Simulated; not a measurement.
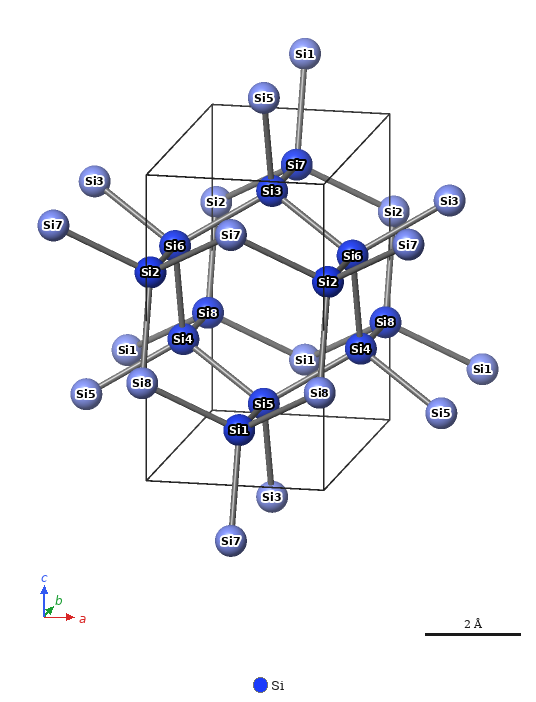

Fig. 1: The structure as given in the input (ball-and-stick view of the cell of the calculation, seen slightly off an axis; neighbours outside the cell are drawn fainter; atoms are numbered from 1 in the order of the input).

## Run report: Si, geometry relaxation

Si (8 atoms in the cell), computed with DFT, PBE, plane waves, PAW, no spin polarisation.

The structure derives from a Materials Project entry. Figures and captions count atoms from 1; the log counts them from 0 in places.

### What the program printed
```
Engine: dft, x86_64-unknown-linux-gnu
Pseudopotentials: kind: paw
Pseudopotential: Si, paw, valence charge 4, recommended cutoff 420 eV (normal), Si.paw
Functional definition: PBE
  parameter kappa = 0.804
  parameter beta = 0.06672455060314922
  exchange = pbe_x(kappa = kappa, mu = beta*pi^2/3)
  correlation = pbe_c(beta = beta)
Crystal: 8 atoms, lattice volume = 163.563 Å³
Basis set: ecut = 420 eV, 3203 PW (Γ), exchange–correlation on 54×90×90 points (8 copies of the dense FFT grid, shifted against one another)
Bands: 24, of which v1, the nominal top of the filled ones, is band 16 counted from 1 (15 counted from 0)
Symmetry: 16 space group operations
Space group: P63/mmc (ITA 194), of the structure as read, at distance tolerance 5.5e-5 Å
k-points: 96 of 360
Non-local potential: Si, projectors of the file, l = 0: 2, l = 1: 2, l = 2: 2
PAW form: soft (Blöchl's): semilocal exchange-correlation on the pseudo side does not see the compensation charge
PAW one-centre angular grid: Si, 110 points (default); XC on 64 Gauss nodes
Initial density: superposition of atomic densities (neutral atoms: chi_scale 0, normalization atom), corrected by the library's trained network
Initial wavefunctions: pseudopotential atomic-orbital guess
Functional: x = pbe(κ = 0.804, μ = 0.2195149727645171), c = pbe(β = 0.06672455060314922)
SCF iter   1: F=—  HF=-5086.390039 eV  |F-HF|=—  |Δ(HF+E_count)|=         —  Δρ=1.15e-3  dr2=1.94e-3  ethr=1.77e-3  ⟨swp⟩=7.6  Hψ=13687  notcnv=0
SCF iter   2: F=—  HF=-5086.391640 eV  |F-HF|=—  |Δ(HF+E_count)|=   1.60e-3  Δρ=4.94e-4  dr2=2.60e-4  ethr=6.05e-6  ⟨swp⟩=2.1  Hψ=4523  notcnv=0
SCF iter   3: F=—  HF=-5086.392082 eV  |F-HF|=—  |Δ(HF+E_count)|=   4.41e-4  Δρ=1.06e-4  dr2=1.08e-5  ethr=8.12e-7  ⟨swp⟩=2.0  Hψ=3488  notcnv=0
SCF iter   4: F=—  HF=-5086.392118 eV  |F-HF|=—  |Δ(HF+E_count)|=   3.60e-5  Δρ=7.69e-6  dr2=1.18e-7  ethr=3.38e-8  ⟨swp⟩=2.0  Hψ=3569  notcnv=0
iter 5 did not close the SCF: its close was put off for the readings that it lacked (scf_convergence_deferred on its scf_iter line)
SCF iter   5: F=-5086.392118 eV  HF=-5086.392118 eV  |F-HF|=1.65e-8  |Δ(HF+E_count)|=   1.30e-7  Δρ=2.09e-6  dr2=7.10e-9  ethr=3.69e-10  ⟨swp⟩=2.0  Hψ=3517  notcnv=0
SCF iter   6: F=-5086.392118 eV  HF=-5086.392118 eV  |F-HF|=3.37e-11  |Δ(HF+E_count)|=   1.97e-8  Δρ=2.81e-7  dr2=2.00e-10  ethr=2.22e-11  ⟨swp⟩=6.6  Hψ=10599  notcnv=0
SCF 1 converged in 6 iterations: F = -5086.392118 eV  dr2 = 2.00e-10
  greatest PAW one-centre occupation: 0.632 electrons in one spin orbital (limit 2), on the Si atom at site 7 (counted from 0), in its partial waves of l = 0
relax step   1: F+E_penalty+E_count = -5086.39211793 eV  Δ(F+E_penalty+E_count) = +0.000e0 eV  max|allowed force component| = 3.723e-3 eV/Å  Δτ_max = 0.0000 Å  P = -0.011 GPa  Ω = 163.563 Å³  (6 SCF iters, dr2 threshold 1.00e-7 eV, accepted)
Crystal: 8 atoms, lattice volume = 163.547 Å³
Initial density: handed on by an earlier stage of this run
Initial wavefunctions: those handed on with the density
iter 1 solved again at ethr=6.01e-10 eV; its pass at ethr=3.10e-3 eV (dr2=1.92e-7 eV) is discarded
SCF iter   1: F=—  HF=-5086.392126 eV  |F-HF|=—  |Δ(HF+E_count)|=         —  Δρ=1.25e-5  dr2=2.39e-7  ethr=6.01e-10  ⟨swp⟩=2.9  Hψ=13603  notcnv=0
SCF iter   2: F=—  HF=-5086.392123 eV  |F-HF|=—  |Δ(HF+E_count)|=   2.98e-6  Δρ=5.62e-6  dr2=3.86e-8  ethr=6.01e-10  ⟨swp⟩=2.1  Hψ=3734  notcnv=0
SCF iter   3: F=-5086.392123 eV  HF=-5086.392123 eV  |F-HF|=9.37e-11  |Δ(HF+E_count)|=  5.64e-11  Δρ=8.24e-7  dr2=8.22e-10  ethr=2.71e-12  ⟨swp⟩=3.1  Hψ=9378  notcnv=0
SCF 2 converged in 3 iterations: F = -5086.392123 eV  dr2 = 8.22e-10
relax step   2: F+E_penalty+E_count = -5086.39212287 eV  Δ(F+E_penalty+E_count) = -4.941e-6 eV  max|allowed force component| = 6.797e-4 eV/Å  Δτ_max = 0.0001 Å  P = -0.002 GPa  Ω = 163.547 Å³  energy of the carried Pulay correction = +2.184e-6 eV  (3 SCF iters, dr2 threshold 8.66e-10 eV, accepted)
Initial wavefunctions: pseudopotential atomic-orbital guess (no wavefunctions were taken with the density)
iter 1 solved again at ethr=4.16e-8 eV; its pass at ethr=3.10e-3 eV (dr2=1.33e-5 eV) is discarded
SCF iter   1: F=—  HF=-5086.392124 eV  |F-HF|=—  |Δ(HF+E_count)|=         —  Δρ=9.71e-7  dr2=9.09e-10  ethr=4.16e-8  ⟨swp⟩=3.8  Hψ=20516  notcnv=0
eigensolver tolerance schedule: the retry pair's looser diagonalisation over-reported the residual by 14648.68 of it (diagonalisation noise at 0.24 of the residual, at the tolerance the schedule requests for it); recorded, not acted on — ethr = c·dr2/N_el stays at c = 1.0e-1
SCF iter   2: F=—  HF=-5086.392120 eV  |F-HF|=—  |Δ(HF+E_count)|=   3.19e-6  Δρ=4.82e-7  dr2=1.97e-10  ethr=2.25e-12  ⟨swp⟩=5.2  Hψ=12565  notcnv=0
SCF iter   3: F=-5086.392120 eV  HF=-5086.392120 eV  |F-HF|=2.21e-10  |Δ(HF+E_count)|=   2.15e-9  Δρ=1.50e-7  dr2=1.74e-11  ethr=1.00e-12  ⟨swp⟩=2.0  Hψ=6528  notcnv=0
SCF 3 converged in 3 iterations: F = -5086.392120 eV  dr2 = 1.74e-11
relax step   3: F+E_penalty+E_count = -5086.39212039 eV  Δ(F+E_penalty+E_count) = +2.486e-6 eV  max|allowed force component| = 6.807e-4 eV/Å  Δτ_max = 0.0000 Å  P = -0.002 GPa  Ω = 163.547 Å³  stress off target by 9.09e-3 GPa  SCF on the basis re-selected at this cell (its energy is not comparable with the rows above)  (3 SCF iters)
```

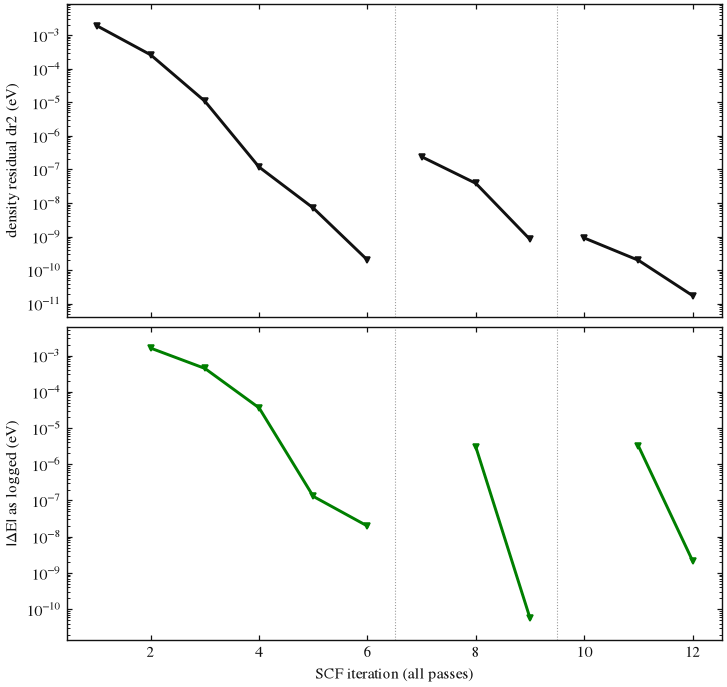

Fig. 2: Convergence of the self-consistent field: density residual dr2 and size of the energy change against the SCF iteration. The dotted lines part the SCF passes of the relaxation: geometry steps, rejected trials and re-solves on a re-selected basis. The passes take 6, 3 and 3 iterations.

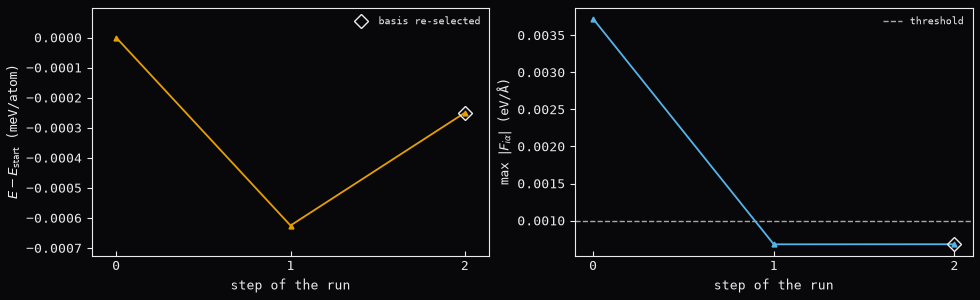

Fig. 3: Progress of the relaxation, step by step (the first geometry is step 0 here and step 1 in the log). Over 1 geometry step the energy falls by next to nothing (0.0 meV per atom). Largest force component: 0.0037 eV/Å at the start, 0.00068 eV/Å at the end. The pressure goes from −0.01 to 0.00 GPa. The atoms keep their places (all moves are under 0.005 Å). The cell doesn't change. The space group stays P6_3/mmc (No. 194). A last SCF at the same geometry on a re-selected plane-wave basis shifts the energy by +0.0 meV per atom. (Atoms are counted from 1 in the order of the input.)

```
basis re-selected at this cell: Δ(F+E_penalty+E_count) = +2.486e-6 eV, ΔP = -0.000 GPa vs the last step (what re-selecting the basis moved, of the pressure what is left beyond the Pulay correction that the steps carried, after the strain that the cell walked since its last selection, with what the two solves' SCF thresholds leave and, on support functions, any second-order correction that the steps lacked; it is no measure of the basis error at this ecutwfc). This SCF's stress stands 9.09e-3 GPa from its target on what of the cell is left free (relax.cell.stress_tol is 1.50e-1 GPa) and its largest allowed force component is 6.81e-4 eV/Å (relax.f_tol is 1.00e-3 eV/Å): within both
SCF converged after 3 iterations
Free energy (F): -5086.392120 eV
Harris-Foulkes:  -5086.392120 eV  (|F-HF|=2.21e-10)
Internal energy: -5086.392116 eV  (E = F + TS)
E sigma→0 (E₀):  -5086.392118 eV
Entropy (-TS):   -0.000005 eV (-0.001 meV/atom)
Fermi energy:    6.477380 eV
--- Per-component energies (eV) ---
  E_band       = 32.267310
  E_kinetic    = 320.668797
  E_local      = -226.589378  (includes V_loc(G=0)·N_el)
  E_nonlocal   = 206.910767
  E_hartree    = 61.818779
  E_xc         = -440.507366
  E_vxc        = -372.653829  (∫ρ·V_xc dr)
  E_paw        = -4102.130590  (= ΣΔE_a)
  E_vpaw       = -19.706646  (= ΣTr[D̂ρ^β])
  E_aug_tail   = 0.000049  (compensation charges beyond the density's cutoff)
  E_ewald      = -906.563174
  E_smearing   = -0.000005  (= −TS)
  E_closure    = -0.000000  (closes the sum)
  Σ components = -5086.392120   (vs F -5086.392120, Δ=0.00e0)
--- Forces (eV/Å), atoms counted from 1 ---
  atom   1  Si    -0.00034898     0.00020148    -0.00068067
  atom   2  Si    -0.00034898     0.00020148    -0.00068067
  atom   3  Si     0.00034898    -0.00020148    -0.00068067
  atom   4  Si     0.00034898    -0.00020148    -0.00068067
  atom   5  Si    -0.00034898     0.00020148     0.00068067
  atom   6  Si    -0.00034898     0.00020148     0.00068067
  atom   7  Si     0.00034898    -0.00020148     0.00068067
  atom   8  Si     0.00034898    -0.00020148     0.00068067
  max |Σ_I F_I| component: 3.47e-17 eV/Å
--- Stress (GPa, compression-positive) ---
       -0.005401      -0.002129       0.000000
       -0.002129      -0.007860       0.000000
        0.000000       0.000000       0.006261
  P = ⅓ Tr σ = -0.0023 GPa (-0.023 kbar)
--- Band table (eV; the first three rows and the last of 96) ---
  k-point 0: bands = ["-5.8212", "-3.6724", "-3.5777", "-2.1056", "-1.3289", "-0.8714", "0.3267", "1.6756", "3.2516", "3.3364", "4.7624", "4.7638", "4.8383", "5.9213", "6.2552", "6.2566", "6.7064", "7.2449", "8.2694", "8.2699", "8.5699", "8.5772", "9.2726", "9.3877"]
  k-point 1: bands = ["-5.7414", "-4.0193", "-3.4962", "-1.7062", "-1.6977", "-0.8304", "0.8468", "1.5319", "3.3199", "3.6262", "4.0808", "4.5962", "4.9040", "5.6280", "5.8024", "6.1059", "6.7893", "7.6931", "8.4183", "8.5179", "8.6466", "8.6559", "9.3278", "9.4212"]
  k-point 2: bands = ["-5.5041", "-4.6002", "-3.2531", "-2.3191", "-1.0408", "-0.7357", "1.4456", "1.8830", "2.9144", "3.5202", "4.2265", "4.2364", "4.4043", "5.0963", "5.4473", "5.7654", "7.0136", "7.6056", "8.8720", "8.8853", "9.0499", "9.4846", "9.4973", "9.5168"]
  k-point 95: bands = ["-2.9882", "-2.9882", "-2.9882", "-2.9882", "-0.9308", "-0.9308", "-0.9308", "-0.9308", "3.8411", "3.8411", "3.8411", "3.8411", "3.8784", "3.8784", "3.8784", "3.8784", "7.1783", "7.1783", "7.1783", "7.1783", "7.9533", "7.9533", "7.9533", "7.9533"]
--- Relaxed structure (2 steps of the walk, 2 accepted, 1 SCFs on fresh bases) ---
  F+E_penalty+E_count = -5086.39212039 eV   max|allowed force component| = 6.807e-4 eV/Å   (the final SCF, on the basis selected at the relaxed cell)
  cell:  # Å, volume = 163.5466 Å³
    - [1.9258657187748303, 3.3356972734154238, -8.863730688790404e-22]
    - [2.0423853230698862e-20, -1.34833014829449e-20, 6.365416811714614]
    - [5.776826003558878, -3.3352520482740777, 2.560133499053155e-20]
  atoms:
    - { symbol: Si, position: [0.5, 0.06294062928611455, 0.1666759021581899] }
    - { symbol: Si, position: [1.0, 0.06294062928611455, 0.66667590215819] }
    - { symbol: Si, position: [0.5000000000000001, 0.5629406292861145, 0.8333240978418102] }
    - { symbol: Si, position: [1.0, 0.5629406292861145, 0.33332409784181005] }
    - { symbol: Si, position: [0.5, 0.4370593707138855, 0.1666759021581899] }
    - { symbol: Si, position: [1.0, 0.4370593707138855, 0.66667590215819] }
    - { symbol: Si, position: [0.5000000000000001, 0.9370593707138855, 0.8333240978418102] }
    - { symbol: Si, position: [1.0, 0.9370593707138855, 0.33332409784181005] }
```

### Trajectory as extended XYZ (Å, eV, eV/Å), 3 frames, from step=1 to step=3
```
8
Lattice="1.9258 3.3356 0.0000 0.0000 0.0000 6.3657 5.7774 -3.3356 0.0000" Properties=species:S:1:pos:R:3:forces:R:3 step=1 energy=-5086.39212 pressure_GPa=-0.01
Si    1.9258    1.1119    0.4008    0.0000   0.0000  -0.0037
Si    5.7774    1.1119    0.4008    0.0000   0.0000  -0.0037
Si    5.7774   -1.1119    3.5836    0.0000   0.0000  -0.0037
Si    3.8516    2.2237    3.5836    0.0000   0.0000  -0.0037
Si    1.9258    1.1119    2.7821    0.0000   0.0000   0.0037
Si    5.7774    1.1119    2.7821    0.0000   0.0000   0.0037
Si    5.7774   -1.1119    5.9649    0.0000   0.0000   0.0037
Si    3.8516    2.2237    5.9649    0.0000   0.0000   0.0037
8
Lattice="1.9259 3.3357 0.0000 0.0000 0.0000 6.3654 5.7768 -3.3353 0.0000" Properties=species:S:1:pos:R:3:forces:R:3 step=2 energy=-5086.39212 pressure_GPa=-0.00
Si    1.9258    1.1119    0.4006   -0.0004   0.0002  -0.0007
Si    5.7771    1.1122    0.4006   -0.0004   0.0002  -0.0007
Si    5.7769   -1.1115    3.5834    0.0004  -0.0002  -0.0007
Si    3.8514    2.2240    3.5834    0.0004  -0.0002  -0.0007
Si    1.9258    1.1119    2.7821   -0.0004   0.0002   0.0007
Si    5.7771    1.1122    2.7821   -0.0004   0.0002   0.0007
Si    5.7769   -1.1115    5.9648    0.0004  -0.0002   0.0007
Si    3.8514    2.2240    5.9648    0.0004  -0.0002   0.0007
8
Lattice="1.9259 3.3357 0.0000 0.0000 0.0000 6.3654 5.7768 -3.3353 0.0000" Properties=species:S:1:pos:R:3:forces:R:3 step=3 energy=-5086.39212 pressure_GPa=-0.00
Si    1.9258    1.1119    0.4006   -0.0003   0.0002  -0.0007
Si    5.7771    1.1122    0.4006   -0.0003   0.0002  -0.0007
Si    5.7769   -1.1115    3.5834    0.0003  -0.0002  -0.0007
Si    3.8514    2.2240    3.5834    0.0003  -0.0002  -0.0007
Si    1.9258    1.1119    2.7821   -0.0003   0.0002   0.0007
Si    5.7771    1.1122    2.7821   -0.0003   0.0002   0.0007
Si    5.7769   -1.1115    5.9648    0.0003  -0.0002   0.0007
Si    3.8514    2.2240    5.9648    0.0003  -0.0002   0.0007
```

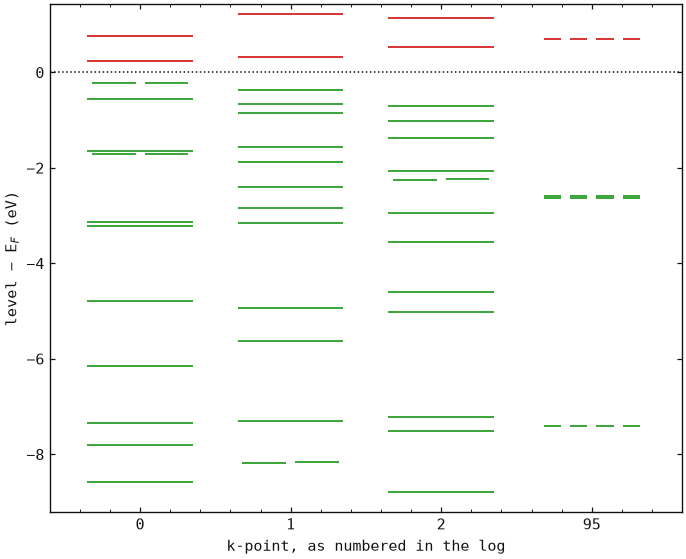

Fig. 4: Kohn–Sham levels near the Fermi level (dotted) at the few k-points that the log prints; levels within 0.02 eV of each other stand side by side. Among these points the highest filled and lowest empty levels are 0.45 eV apart, which is the gap on the mesh.

The run was set up as follows.

### The input
```yaml
crystal:
  lattice:
    - [1.9257885549, 3.3355636216, 0.0]
    - [0.0, 0.0, 6.3657023502]
    - [5.7773656645, -3.3355636216, 0.0]
  atoms:
    - { symbol: Si, position: [0.5, 0.0629602122, 0.1666666667] }
    - { symbol: Si, position: [1.0, 0.0629602122, 0.6666666667] }
    - { symbol: Si, position: [0.5, 0.5629602122, 0.8333333333] }
    - { symbol: Si, position: [1.0, 0.5629602122, 0.3333333333] }
    - { symbol: Si, position: [0.5, 0.4370397878, 0.1666666667] }
    - { symbol: Si, position: [1.0, 0.4370397878, 0.6666666667] }
    - { symbol: Si, position: [0.5, 0.9370397878, 0.8333333333] }
    - { symbol: Si, position: [1.0, 0.9370397878, 0.3333333333] }
basis:
  ecutwfc: 420
kpoints:
  mp_grid: { grid: [10, 6, 6] }
hamiltonian:
  xc: pbe
scf:
  occupations: { method: gaussian, width: 0.1 }
  mixing: { preconditioner: kerker_dos }
output:
  forces: true
  eigenvalues: true
  stress: true
relax:
  adjacent_minimum: "off"
  f_tol: 0.001
  max_steps: 60
  cell: { stress_tol: 0.15 }
  max_displacement: 0.05
```

Launch command:
```bash
dft run input.yaml --threads 1 --pin off --max-ram 2560MiB --backend cpu --events-out ev --progress --plain --runs-dir out
```

### Results in brief

- outcome: converged
- space group (tolerance 0.01 Å): P6₃/mmc (194)
- electrons treated: 32
- free energy: −5086.3921 eV
- Fermi energy: 6.477 eV
- gap on the k-point mesh: 0.45 eV
- pressure: 0.00 GPa
- final volume: 163.55 Å³
- largest force (length of the vector) at the end: 0.001 eV/Å
- final cell: a = 3.852 Å, b = 6.365 Å, c = 6.671 Å, α = 90.00°, β = 90.00°, γ = 90.00°
- hardware: 1 thread of Intel Xeon (Granite Rapids), 128 GiB of memory available, shared host
- wall time: 39 s
- peak memory: 0.63 GiB

### Remarks

Settings noted for this run: scf.mixing.preconditioner set to kerker_dos; relax.f_tol set to 0.001 (from 0.015); relax.max_displacement set to 0.05.
